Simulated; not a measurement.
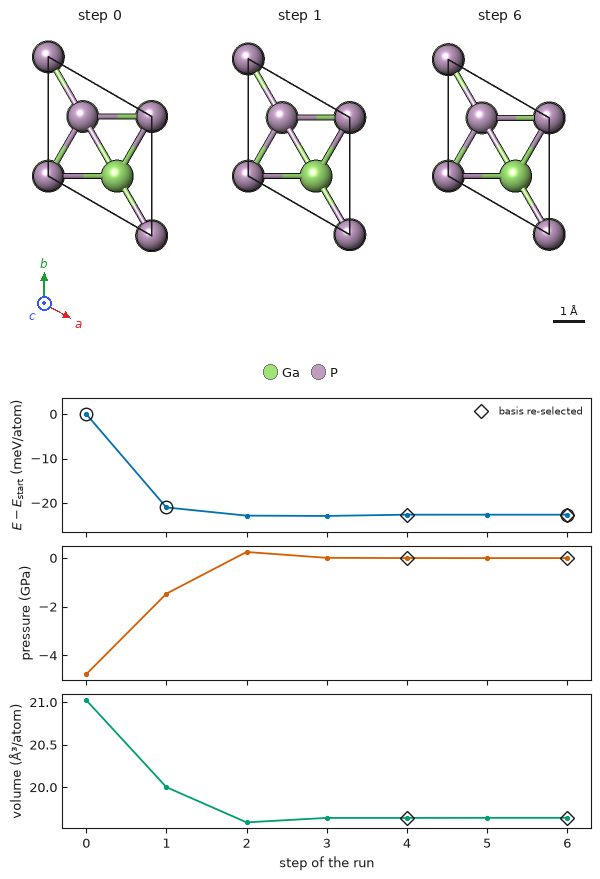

Frames of a relaxation of a crystal of GaP (set up in R-3m), marked on the history of the run. The picture is a ball-and-stick view of the conventional cell (3 times the calculation's cell), seen along the c axis. Lengths and directions refer to the drawn axes.

Case: relaxed functional: LDA.

Method: DFT LDA, scalar-relativistic, plane waves, PAW. Set-up: plane-wave cutoff 420 eV; k-point mesh 12 × 12 × 12; occupations gaussian; smearing width 0.02 eV; no spin polarisation; cell and atoms relaxed; force threshold 0.01 eV/Å; at most 60 steps.

Q: What happens along the run?

A: The largest moves relative to the cell, 0.012 Å, are those of P atoms. By element the largest moves are P 0.012 Å, Ga 0.011 Å. The volume changes by −6.6 %, with a = b 3.886 → 3.795 Å (−2.3 %), c 19.292 → 18.894 Å (−2.1 %). Near-neighbour distances that change, for instance: Ga–Ga 2.494 → 2.420 Å, Ga–P 2.403 → 2.348 Å, P–P 2.214 → 2.194 Å. The space group stays R-3m (No. 166). Over 4 accepted moves (6 points after the start) the energy falls by 22.6 meV per atom. The largest force component goes from 0.12 to 0.00032 eV/Å. Pressure: −4.77 GPa at the start and 0.00 GPa at the end. At 2 points the geometry stayed and the basis and grid were re-selected for the new cell (energy shift of 0.3 meV per atom at most each time). The run took 2.7 min on 1 thread of Arm Neoverse V1, with other jobs on the host, peak memory 0.55 GiB. Energy changes below include the shifts from bases selected anew. From step 0 to 1: Ga atoms move most (0.02 Å), volume −4.9 %, energy −21.0 meV per atom. From step 1 to 6: volume −1.8 %, energy −1.6 meV per atom.

```
step  E − E(0), meV/atom  largest force component, eV/Å  pressure, GPa  volume, Å³/atom                      note
   0                0.00                         0.1230          -4.77           21.026                          
   1              -21.01                         0.1035          -1.47           20.002                          
   2              -22.85                         0.0303           0.25           19.588                          
   3              -22.92                         0.0038           0.01           19.640                          
   4              -22.64                         0.0036           0.00           19.640  same geometry, new basis
   5              -22.64                         0.0003           0.00           19.641                          
   6              -22.64                         0.0003           0.00           19.641  same geometry, new basis
```
